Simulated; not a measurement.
Single-point calculation, with input and output: FeS₂ (part 1 of 2)

- system: FeS₂ (Pnnm, 6 atoms in the cell)
- method: DFT PBE+U, scalar-relativistic, plane waves, PAW, Ueff = 4 eV on Fe d, spin-polarised

The structure derives from an entry of the Crystallography Open Database. Figures and captions count atoms from 1; the log counts them from 0 in places.

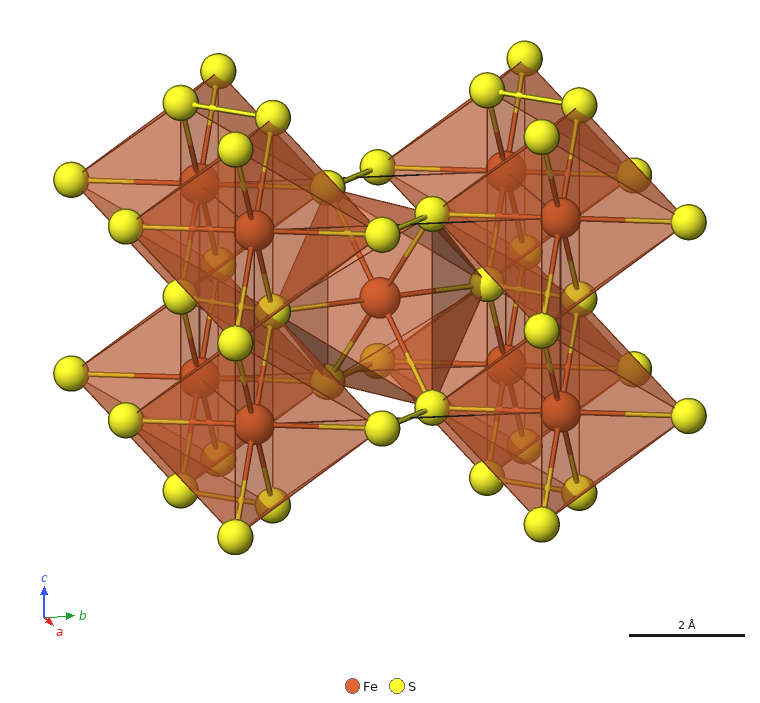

The structure as given in the input (polyhedral view of the cell of the calculation, seen slightly off an axis; polyhedra are completed across the faces of the cell).

The input:
```yaml
crystal:
  lattice:
    - [4.4749347827, 0.0, 0.0]
    - [0.0, 5.5016225487, 0.0]
    - [0.0, 0.0, 3.4592135709]
  atoms:
    - { symbol: Fe, position: [0.0, 0.0, 0.0], spin: 4.0 }
    - { symbol: Fe, position: [0.5, 0.5, 0.5], spin: -4.0 }
    - { symbol: S, position: [0.1920857608, 0.3838914434, 0.0] }
    - { symbol: S, position: [0.3079142392, 0.8838914434, 0.5] }
    - { symbol: S, position: [0.8079142392, 0.6161085566, 0.0] }
    - { symbol: S, position: [0.6920857608, 0.1161085566, 0.5] }
basis:
  ecutwfc: 420
  ecutrho_ratio: 4
kpoints:
  mp_grid: { grid: [3, 3, 4] }
hamiltonian:
  xc: pbe
  hubbard: { sites: [{ species: Fe, l: d, u_eff: 4.0 }] }
scf:
  occupations: { method: gaussian, width: 0.05 }
output:
  forces: true
  stress: true
  eigenvalues: true
  populations: true
  hubbard: { sites: [{ species: Fe, l: d }] }
magnetization:
  spin_polarized: true
```

Run on 4 threads of AMD EPYC (Zen 4), 64 GiB of memory available, shared host.

Launch command:
```bash
dft run input.yaml --threads 4 --pin off --max-ram 10240MiB --backend cpu --events-out ev --progress --plain --runs-dir out
```

Log:
```
Fe: projections on atomic orbitals take those of the free atom [Ne] 3s2 3p6 3d6 4s2, of charge +0.00 (hamiltonian.pseudopotentials.projection_atoms); the dataset's partial waves leave at most 1.1e-6 of an orbital's norm unspanned inside its sphere
S: projections on atomic orbitals take those of the free atom [Ne] 3s2 3p4, of charge +0.00 (hamiltonian.pseudopotentials.projection_atoms); the dataset's partial waves leave at most 1.6e-7 of an orbital's norm unspanned inside its sphere
Engine: dft, x86_64-unknown-linux-gnu
Pseudopotentials: kind: paw
Pseudopotential: Fe, paw, valence charge 16, recommended cutoff 420 eV (normal), Fe.paw
Pseudopotential: S, paw, valence charge 6, recommended cutoff 420 eV (normal), S.paw
Functional definition: PBE
  parameter kappa = 0.804
  parameter beta = 0.06672455060314922
  exchange = pbe_x(kappa = kappa, mu = beta*pi^2/3)
  correlation = pbe_c(beta = beta)
Crystal: 6 atoms, lattice volume = 85.164 Å³
Basis set: ecut = 420 eV, 1659 PW (Γ), exchange–correlation on 60×80×48 points (8 copies of the dense FFT grid, shifted against one another)
Bands: 39, of which v1, the nominal top of the filled ones, is band 28 counted from 1 (27 counted from 0)
Symmetry: 4 space group operations
Space group: P2/m (ITA 10), of the structure as read, at distance tolerance 4.4e-5 Å
Magnetic group: BNS 58.397 (UNI 495), of the structure as read, at distance tolerance 4.4e-5 Å
k-points: 15 of 36
Non-local potential: Fe, projectors of the file, l = 0: 3, l = 1: 2, l = 2: 3, l = 3: 1
Non-local potential: S, projectors of the file, l = 0: 2, l = 1: 2, l = 2: 2
PAW form: soft (Blöchl's): semilocal exchange-correlation on the pseudo side does not see the compensation charge
PAW one-centre angular grid: Fe, 590 points (default); XC on 64 Gauss nodes
PAW one-centre angular grid: S, 110 points (default); XC on 64 Gauss nodes
Initial density: superposition of atomic densities (chi_scale 0.1, normalization cell, long waves kept (reshape's long-wave potential 0.00 eV rms))
Starting moments: Σ|m| = 8 μB on 2 of 6 sites
Starting magnetic order: altermagnet, d-wave, planar spin-momentum locking; spin-degenerate planes through Γ normal to [0 1 0], [1 0 0] of the run's lattice
Initial wavefunctions: pseudopotential atomic-orbital guess
Functional: x = pbe(κ = 0.804, μ = 0.2195149727645171), c = pbe(β = 0.06672455060314922)
SCF iter   1: F=—  HF=-12564.530336 eV  |F-HF|=—  |Δ(HF+E_count)|=         —  Δρ=5.21e-2 (↑5.21e-2 ↓5.21e-2)  dr2=5.12e0  dr2_m=1.19e0  M=-0.000 μB ∫|m|=6.382 μB  β_m=0.30  ethr=3.10e-3  ⟨swp⟩=5.6  Hψ=4649  notcnv=0  defer=15
preconditioner: auto → Resta (q_TF=auto, 2.544 Å⁻¹)  ε∞=6.8  [insulator: Δε(μ)=0.069 eV  Ē_g=10.528 eV  σ=0.050 eV  W_gap=0.51  n_scr=20 (ndim 8)  ℏωp=25.4 eV  f_vac=0.000  D(μ)=2.47/eV (n_scr^D=16)  ε∞_Penn≈6.8]
spin=Collinear: Resta preconditioning applied to the charge; magnetization (m = ρ↑ − ρ↓) channel mixes plain (no charge-response kernel on spin).
SCF iter   2: F=—  HF=-12564.597538 eV  |F-HF|=—  |Δ(HF+E_count)|=   6.72e-2  Δρ=3.01e-2 (↑3.01e-2 ↓3.01e-2)  dr2=9.89e-1  dr2_m=3.10e-1  M=0.000 μB ∫|m|=6.858 μB  β_m=0.30  ethr=3.10e-3  ⟨swp⟩=2.5  Hψ=1990  notcnv=0  defer=136
SCF iter   3: F=—  HF=-12564.891887 eV  |F-HF|=—  |Δ(HF+E_count)|=   2.94e-1  Δρ=2.72e-2 (↑2.71e-2 ↓2.72e-2)  dr2=7.63e-1  dr2_m=3.46e-1  M=-0.000 μB ∫|m|=6.680 μB  β_m=0.30  ethr=1.77e-3  ⟨swp⟩=2.0  Hψ=1444  notcnv=0  defer=140
SCF iter   4: F=—  HF=-12565.136879 eV  |F-HF|=—  |Δ(HF+E_count)|=   2.45e-1  Δρ=1.60e-2 (↑1.60e-2 ↓1.60e-2)  dr2=5.15e-1  dr2_m=8.72e-2  M=0.002 μB ∫|m|=6.961 μB  β_m=0.30  ethr=1.36e-3  ⟨swp⟩=3.0  Hψ=2010  notcnv=0  defer=140
SCF iter   5: F=—  HF=-12565.257130 eV  |F-HF|=—  |Δ(HF+E_count)|=   1.20e-1  Δρ=1.41e-2 (↑1.40e-2 ↓1.41e-2)  dr2=3.17e-2  dr2_m=1.43e-1  M=-0.000 μB ∫|m|=6.739 μB  β_m=0.30  ethr=9.19e-4  ⟨swp⟩=2.1  Hψ=1582  notcnv=0  defer=142
SCF iter   6: F=—  HF=-12565.444293 eV  |F-HF|=—  |Δ(HF+E_count)|=   1.87e-1  Δρ=1.25e-2 (↑1.25e-2 ↓1.23e-2)  dr2=2.86e-2  dr2_m=1.13e-1  M=-0.000 μB ∫|m|=6.689 μB  β_m=0.30  ethr=5.65e-5  ⟨swp⟩=2.3  Hψ=1824  notcnv=0  defer=142
SCF iter   7: F=—  HF=-12565.567207 eV  |F-HF|=—  |Δ(HF+E_count)|=   1.23e-1  Δρ=1.02e-2 (↑1.01e-2 ↓1.02e-2)  dr2=2.01e-2  dr2_m=7.47e-2  M=0.000 μB ∫|m|=6.671 μB  β_m=0.30  ethr=5.10e-5  ⟨swp⟩=2.0  Hψ=1571  notcnv=0  defer=142
SCF iter   8: F=—  HF=-12565.642127 eV  |F-HF|=—  |Δ(HF+E_count)|=   7.49e-2  Δρ=7.87e-3 (↑7.87e-3 ↓7.76e-3)  dr2=5.28e-3  dr2_m=4.58e-2  M=-0.000 μB ∫|m|=6.669 μB  β_m=0.30  ethr=3.60e-5  ⟨swp⟩=2.0  Hψ=1503  notcnv=0  defer=142
SCF iter   9: F=—  HF=-12565.688018 eV  |F-HF|=—  |Δ(HF+E_count)|=   4.59e-2  Δρ=5.93e-3 (↑5.84e-3 ↓5.93e-3)  dr2=2.95e-4  dr2_m=2.69e-2  M=0.000 μB ∫|m|=6.674 μB  β_m=0.30  ethr=9.42e-6  ⟨swp⟩=2.0  Hψ=2040  notcnv=0  defer=142
SCF iter  10: F=—  HF=-12565.716564 eV  |F-HF|=—  |Δ(HF+E_count)|=   2.85e-2  Δρ=4.99e-3 (↑4.99e-3 ↓4.99e-3)  dr2=3.51e-3  dr2_m=1.83e-2  M=0.000 μB ∫|m|=6.655 μB  β_m=0.30  ethr=5.26e-7  ⟨swp⟩=2.1  Hψ=2190  notcnv=0  defer=142
Mixer restart at iter 10: flushing history
spin-set hold released at iteration 10 (site moments contracting): the magnetisation degrees of freedom join the quasi-Newton model from the next iteration; the mixer history was flushed
SCF iter  11: F=—  HF=-12565.733510 eV  |F-HF|=—  |Δ(HF+E_count)|=   1.69e-2  Δρ=3.81e-3 (↑3.81e-3 ↓3.81e-3)  dr2=6.24e-4  dr2_m=1.08e-2  M=0.000 μB ∫|m|=6.658 μB  β_m=0.65  ethr=5.26e-7  ⟨swp⟩=2.0  Hψ=2154  notcnv=0  defer=142
SCF iter  12: F=—  HF=-12565.762122 eV  |F-HF|=—  |Δ(HF+E_count)|=   2.86e-2  Δρ=2.60e-3 (↑2.60e-3 ↓2.59e-3)  dr2=1.60e-2  dr2_m=5.61e-4  M=-0.000 μB ∫|m|=6.635 μB  β_m=0.52  ethr=5.26e-7  ⟨swp⟩=3.1  Hψ=2407  notcnv=0  defer=142
SCF iter  13: F=—  HF=-12565.759875 eV  |F-HF|=—  |Δ(HF+E_count)|=   2.25e-3  Δρ=4.83e-4 (↑4.83e-4 ↓4.80e-4)  dr2=2.09e-4  dr2_m=8.23e-5  M=0.000 μB ∫|m|=6.654 μB  β_m=0.76  ethr=5.26e-7  ⟨swp⟩=2.8  Hψ=2439  notcnv=0  defer=142
SCF iter  14: F=—  HF=-12565.760247 eV  |F-HF|=—  |Δ(HF+E_count)|=   3.72e-4  Δρ=2.73e-4 (↑2.55e-4 ↓2.73e-4)  dr2=4.44e-5  dr2_m=2.97e-5  M=-0.000 μB ∫|m|=6.656 μB  β_m=0.88  ethr=3.73e-7  ⟨swp⟩=2.1  Hψ=1564  notcnv=0  defer=142
SCF iter  15: F=—  HF=-12565.760534 eV  |F-HF|=—  |Δ(HF+E_count)|=   2.87e-4  Δρ=2.11e-4 (↑2.10e-4 ↓2.11e-4)  dr2=9.26e-5  dr2_m=8.10e-6  M=0.001 μB ∫|m|=6.659 μB  β_m=0.94  ethr=7.92e-8  ⟨swp⟩=2.0  Hψ=1870  notcnv=0  defer=142
SCF iter  16: F=—  HF=-12565.760642 eV  |F-HF|=—  |Δ(HF+E_count)|=   1.08e-4  Δρ=4.25e-4 (↑4.25e-4 ↓3.82e-4)  dr2=5.03e-4  dr2_m=8.84e-6  M=-0.001 μB ∫|m|=6.659 μB  β_m=0.73  ethr=7.92e-8  ⟨swp⟩=2.0  Hψ=1870  notcnv=0  defer=142  recentre
SCF iter  17: F=—  HF=-12565.760625 eV  |F-HF|=—  |Δ(HF+E_count)|=   1.65e-5  Δρ=1.32e-4 (↑1.08e-4 ↓1.32e-4)  dr2=2.03e-5  dr2_m=4.17e-6  M=0.000 μB ∫|m|=6.660 μB  β_m=0.86  ethr=7.92e-8  ⟨swp⟩=2.0  Hψ=1870  notcnv=0  defer=142
SCF iter  18: F=—  HF=-12565.760732 eV  |F-HF|=—  |Δ(HF+E_count)|=   1.07e-4  Δρ=8.18e-5 (↑8.18e-5 ↓8.15e-5)  dr2=1.04e-5  dr2_m=1.28e-6  M=0.000 μB ∫|m|=6.660 μB  β_m=0.93  ethr=3.63e-8  ⟨swp⟩=2.5  Hψ=1885  notcnv=0  defer=142
SCF iter  19: F=—  HF=-12565.760778 eV  |F-HF|=—  |Δ(HF+E_count)|=   4.65e-5  Δρ=4.16e-5 (↑4.06e-5 ↓4.16e-5)  dr2=2.82e-6  dr2_m=3.32e-7  M=0.000 μB ∫|m|=6.659 μB  β_m=0.97  ethr=1.85e-8  ⟨swp⟩=2.6  Hψ=1892  notcnv=0  defer=142
SCF iter  20: F=—  HF=-12565.760790 eV  |F-HF|=—  |Δ(HF+E_count)|=   1.14e-5  Δρ=1.79e-5 (↑1.64e-5 ↓1.79e-5)  dr2=2.64e-7  dr2_m=9.65e-8  M=-0.000 μB ∫|m|=6.659 μB  β_m=0.98  ethr=5.04e-9  ⟨swp⟩=2.5  Hψ=1889  notcnv=0  defer=142
SCF iter  21: F=—  HF=-12565.760793 eV  |F-HF|=—  |Δ(HF+E_count)|=   3.00e-6  Δρ=1.23e-5 (↑1.23e-5 ↓1.03e-5)  dr2=2.48e-7  dr2_m=2.42e-8  M=0.000 μB ∫|m|=6.659 μB  β_m=0.99  ethr=4.71e-10  ⟨swp⟩=2.9  Hψ=1959  notcnv=0  defer=142
SCF iter  22: F=-12565.760793 eV  HF=-12565.760793 eV  |F-HF|=1.86e-9  |Δ(HF+E_count)|=   5.04e-7  Δρ=2.05e-6 (↑1.83e-6 ↓2.05e-6)  dr2=3.96e-9  dr2_m=1.25e-9  M=-0.000 μB ∫|m|=6.659 μB  ethr=1.79e-10  ⟨swp⟩=8.8  Hψ=5832  notcnv=0
SCF 1 converged in 22 iterations: F = -12565.760793 eV  dr2 = 3.96e-9
  greatest PAW one-centre occupation: 1.004 electrons in one spin orbital (limit 2), on the Fe atom at site 0 (counted from 0), in its partial waves of l = 1
Initial density: read from a saved state, or passed on in memory by an earlier SCF of this step, an earlier step, the calling program or the single point that the run made first
Starting moments: Σ|m| = 8 μB on 2 of 6 sites; this step starts from the density that it was given
Initial wavefunctions: those read from a saved state, or passed on in memory by an earlier step or the calling program
iter 1 solved again at ethr=7.07e-12 eV; its pass at ethr=1.79e-6 eV (dr2=3.96e-9 eV) is discarded
```

Run time: the PBE+U single point behind this (6 atoms in its input) took 11 s on 4 threads of AMD EPYC 9R14 (Zen 4). The machine was shared, and the program was a development build.
